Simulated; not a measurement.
A series of calculations on ZrIr

Part 1: Relaxation

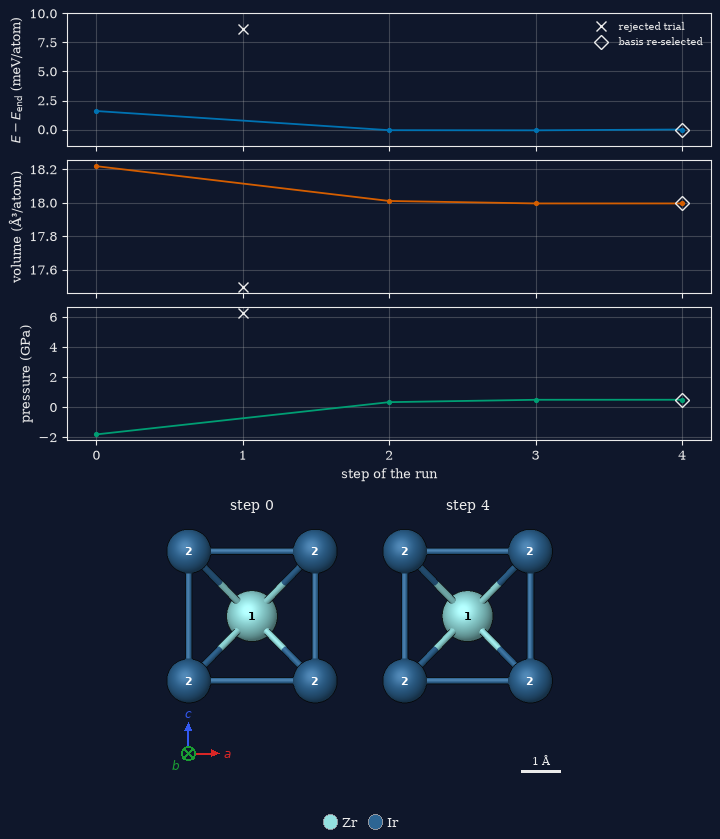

First and last geometry of a relaxation of a crystal of ZrIr (set up in P4/mmm), with the history of the run. A ball-and-stick model of the cell of the calculation, seen along the b axis.

Case: uniaxial strain along c of +2.0 %; a, b and atoms relaxed.

The calculation used DFT PBE, scalar-relativistic, plane waves, PAW. Settings: plane-wave cutoff 420 eV; k-point mesh 12 × 12 × 12; occupations gaussian; smearing width 0.1 eV; no spin polarisation; cell relaxed at fixed c, angles; force threshold 0.008 eV/Å; at most 40 steps.

> Read the history and describe the run.

It converged. No atom moves by more than 0.005 Å relative to the cell. Cell: a = b 3.288 → 3.268 Å (−0.6 %), c unchanged at 3.371 Å. Volume −1.2 %. Some distances before and after: Ir2–Ir2 3.288 → 3.268 Å, Zr1–Zr1 3.288 → 3.268 Å, Zr1–Ir2 2.872 → 2.860 Å. The space group stays P4/mmm (No. 123). Over 2 accepted moves (4 points after the start) the energy falls by 1.6 meV per atom. All forces vanish by symmetry, so only the cell relaxes. Pressure: −1.81 GPa at the start and 0.50 GPa at the end. The line search rejected the trial step at point 1 of the run, counted from 0. The SCF was repeated once at an unchanged geometry on a basis and grid sized afresh for the cell, which shifted the energy by 0.1 meV per atom at most. The run took of the order of 30 core-seconds on a shared host.

```tsv
step	E − E(0), meV/atom	pressure, GPa	volume, Å³/atom	note
0	0.00	-1.81	18.219	
1	7.05	6.25	17.494	rejected
2	-1.65	0.34	18.011	
3	-1.66	0.49	17.997	
4	-1.59	0.50	17.997	same geometry, new basis
```

Part 2: Relaxation

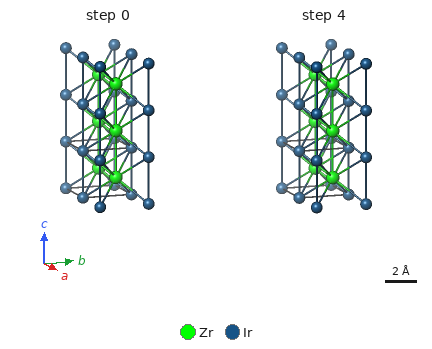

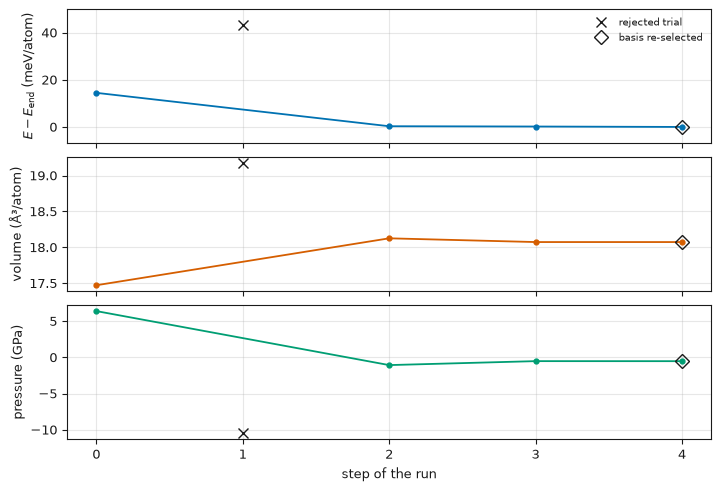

First and last geometry of a relaxation of solid ZrIr (set up in P4/mmm), with the history of the run. Style: ball-and-stick. Shown: the cell of the calculation, repeated 2 × 1 × 3 with one cell outlined, slightly off an axis.

Case: uniaxial strain along c of -6.0 %; a, b and atoms relaxed.

Method: DFT PBE, scalar-relativistic, plane waves, PAW. Settings: plane-wave cutoff 420 eV; k-point mesh 12 × 12 × 12; occupations gaussian; smearing width 0.1 eV; no spin polarisation; cell relaxed at fixed c, angles; force threshold 0.008 eV/Å; at most 40 steps.

Read the history and describe the run.

It converged. No atom moves by more than 0.005 Å relative to the cell. Cell: a = b 3.354 → 3.411 Å (+1.7 %), c unchanged at 3.106 Å. Volume +3.4 %. Near-neighbour distances that change, for instance: Zr–Zr 3.354 → 3.411 Å, Ir–Zr 2.835 → 2.869 Å. The space group stays P4/mmm (No. 123). Over 2 accepted moves (4 points after the start) the energy falls by 14.5 meV per atom. All forces vanish by symmetry, so only the cell relaxes. The pressure goes from 6.39 to −0.53 GPa. The line search rejected the trial step at point 1 of the run, counted from 0. The SCF was repeated once at an unchanged geometry on a basis and grid sized afresh for the cell, which shifted the energy by 0.2 meV per atom at most. The run took of the order of 30 core-seconds on a shared host.

Part 3: Series

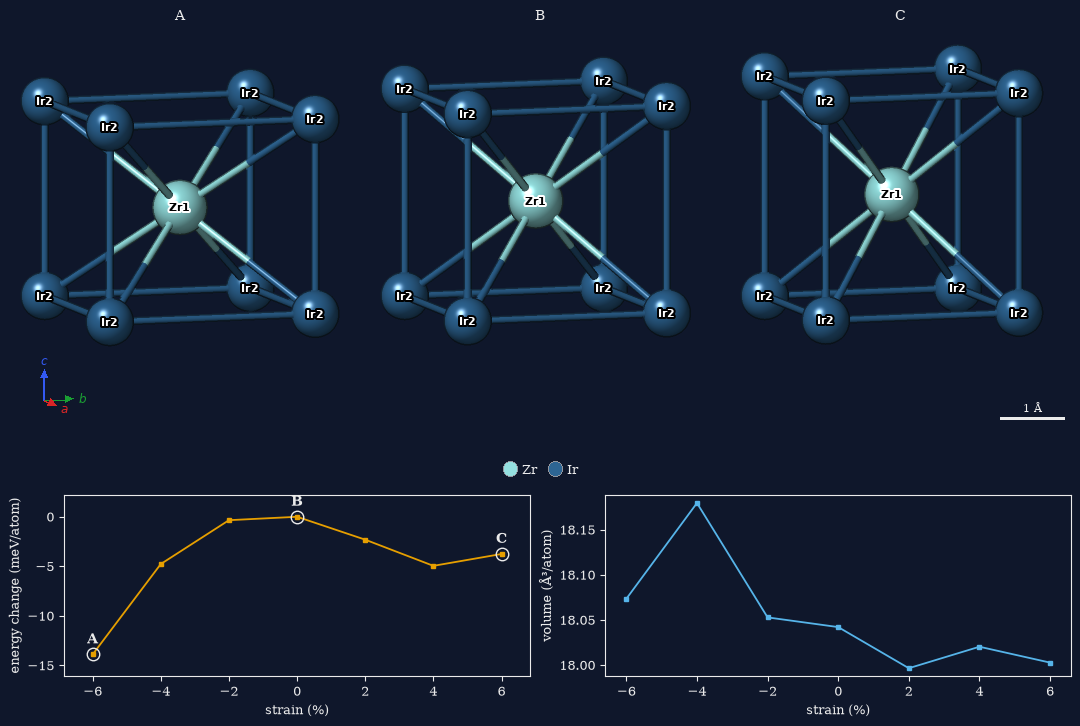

Members of a series of calculations on crystalline ZrIr (set up in Pm-3m), marked on the first curve. The picture is a ball-and-stick view of the cell of the calculation, seen slightly off an axis.

Theory: DFT PBE, scalar-relativistic, plane waves, PAW. (plane-wave cutoff 420 eV; k-point mesh 12 × 12 × 12; occupations gaussian; smearing width 0.1 eV; no spin polarisation)

Which kind of strain is it, and how does the structure respond?

Uniaxial strain along c; a, b and atoms relaxed. A (strain −6.0 %): energy change −13.9 meV/atom, volume 18.07 Å³ per atom. B (strain 0.0 %): energy change 0.0 meV/atom, volume 18.04 Å³ per atom. C (strain 6.0 %): energy change −3.8 meV/atom, volume 18.00 Å³ per atom. The rest compares A with C. The drawn cell changes as follows: a = b 3.411 → 3.206 Å (−6.0 %), c 3.106 → 3.503 Å (+12.8 %); the volume changes by −0.4 %. Among the bonded contacts that change: Zr–Zr 3.106 → 3.503 Å, Ir–Ir 3.106 → 3.503 Å, Zr–Zr 3.411 → 3.206 Å.
